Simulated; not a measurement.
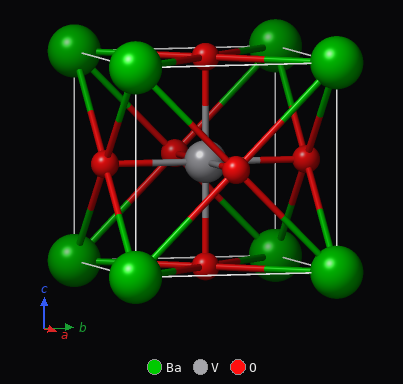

Crystal structure, ball-and-stick style, seen from a general direction. The wireframe shows the conventional unit cell.

Cell dimensions are a = 3.982 Å, b = 3.982 Å, c = 3.982 Å, α = 90.00°, β = 90.00°, γ = 90.00°.

Find the formula by counting the atoms in the cell.

BaVO3. The cell holds 1 Ba, 1 V, 3 O, counting shared atoms by their share.

Identify the space group.

Pm-3m (No. 221), with Ba on 1a, V on 1b and O on 3c.

Which textbook structure type do you recognise?

Cubic perovskite.

What is the topology of the bonding, in broad terms?

The bonds build a three-dimensional framework.

Provenance: a structure listed in the Materials Project. Earlier steps of the study may have refined or changed the cell and positions. The program was used for an electronic-structure calculation on it.

At this level of theory the cell isn't at rest (stretched, at -4 GPa), so its distances can differ from those at equilibrium, the more so the softer the solid.

Run time: the PBE single point behind this (5 atoms in its input) needed 53 s on one thread of Arm Neoverse N1, with a peak memory of 0.43 GiB. The host was shared with other jobs. The program was a development build.
